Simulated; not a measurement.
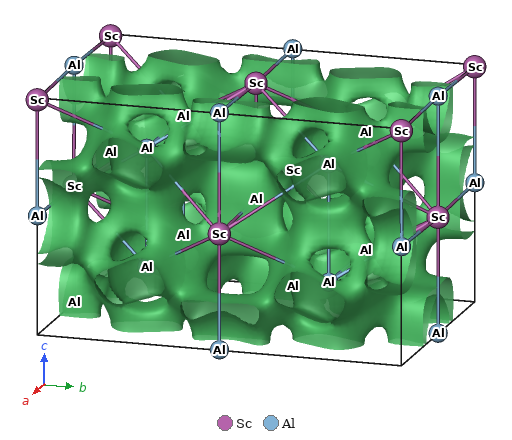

ScAl3. Isosurface of the electron localisation function at 0.6 (green), seen slightly off an axis. Core shells and regions of very low density are left out. Sticks mark near contacts.

Space group Fmm2 (the run itself found P1); a structure from a database of computed crystals, not necessarily the ambient phase; changed on purpose from its base cell (atom 1 moved 0.06 A); not relaxed (largest force 0.6 eV/Å).

All numbers below come from DFT PBEsol, scalar-relativistic, plane waves, PAW.

In a PAW calculation such maps are meaningful between the atoms, not at the nuclei.

```yaml
crystal:
  lattice:
    - [3.99148, -3.99148, 0.00000]
    - [0.00000, 0.00000, 8.73964]
    - [-3.99148, -3.99148, 0.00000]
  atoms:
    - { symbol: Sc, position: [0.00000, 0.00000, 0.99166] }
    - { symbol: Sc, position: [0.50000, 0.50000, 0.99166] }
    - { symbol: Sc, position: [0.50000, 0.00000, 0.49166] }
    - { symbol: Sc, position: [0.00000, 0.50000, 0.49166] }
    - { symbol: Al, position: [0.74924, 0.25024, 0.75226] }
    - { symbol: Al, position: [0.24924, 0.75024, 0.75226] }
    - { symbol: Al, position: [0.24924, 0.25024, 0.25226] }
    - { symbol: Al, position: [0.74924, 0.75024, 0.25226] }
    - { symbol: Al, position: [0.24924, 0.25024, 0.75226] }
    - { symbol: Al, position: [0.74924, 0.75024, 0.75226] }
    - { symbol: Al, position: [0.74924, 0.25024, 0.25226] }
    - { symbol: Al, position: [0.24924, 0.75024, 0.25226] }
    - { symbol: Al, position: [0.99924, 0.00024, 0.50226] }
    - { symbol: Al, position: [0.49924, 0.50024, 0.50226] }
    - { symbol: Al, position: [0.49924, 0.00024, 0.00226] }
    - { symbol: Al, position: [0.99924, 0.50024, 0.00226] }
```

Where are the electrons localised?

The surface consists of one network that runs through the whole crystal, counted in one cell of 16 atoms. Regions shared between cells count once. Along the contacts the grid gives the following. Sc–Al (2.76 Å): the ELF peaks at about 0.65 in the valence shell of Al, 1.0 Å from its nucleus, and is about 0.30 at the midpoint. Al–Al (2.82 Å): the ELF peaks at about 0.70 between the atoms.

The PBEsol single point behind this (4 atoms in its input) needed 57 s of wall time on 2 threads of Arm Neoverse V2, with a peak memory of 1.1 GiB. Command: `dft run input.yaml --threads 2 --pin off --max-ram 5120MiB --backend cpu --events-out ev --progress --plain --runs-dir out`. The host was shared, so the time is rough. The program was a development build.
